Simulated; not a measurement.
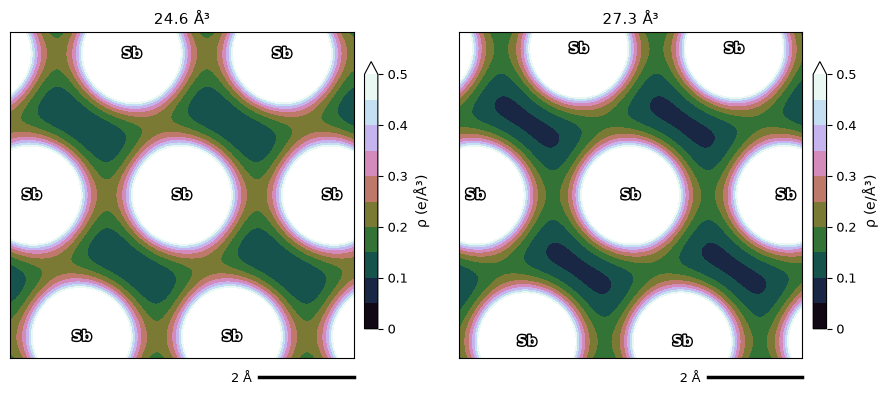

Sb. The valence charge density (pseudo) of cells scaled evenly to different volumes (given per atom above each panel), on the (100) plane of each (indices in the axes of the cell below), at one length scale and on one colour scale.

A structure from a database of computed crystals, not necessarily the ambient phase.

Theory: Kohn-Sham DFT of a periodic cell, PBE0, built-in PAW.

Core electrons are frozen (PAW), and the valence fields are smoothed inside the atomic spheres.

The largest cell:

```
CELL_PARAMETERS angstrom
-1.89597 1.89597 1.89597
1.89597 -1.89597 1.89597
1.89597 1.89597 -1.89597
ATOMIC_POSITIONS crystal
Sb 0.00000 0.00000 0.00000
```

| volume (Å³/atom) | Sb–Sb contact in the plane (Å) | ρ at its midpoint (e/Å³) | pressure (GPa) | 
| --- | --- | --- | --- |
| 24.64 | 3.175 | 0.219 | 6.3 | 
| 25.16 | 3.197 | ? | ? | 
| 27.26 | 3.284 | 0.187 | −1.8 | 

**Estimate the missing row, and compare with the calculation.**

Over the known rows ln ρ falls by 1.45 per Å of Sb–Sb distance (the line through the two), which gives 0.212 e/Å³ at 3.197 Å; the calculation gives 0.212 e/Å³. For the pressure, a straight line in volume between the neighbouring rows gives 4.7 GPa; the calculation gives 4.3, lower because pressure rises ever faster on compression.

Timing: 3 timed runs behind this (PBE0 single point) needed 54 to 77 s of wall time each, on 2 threads of Intel Xeon at 2.5 GHz (Skylake/Cascade Lake). Launch command: `dft run input.yaml --threads 2 --pin off --max-ram 5632MiB --backend cpu --events-out ev --progress --plain --runs-dir out`. The hosts were shared, and the program was a development build.
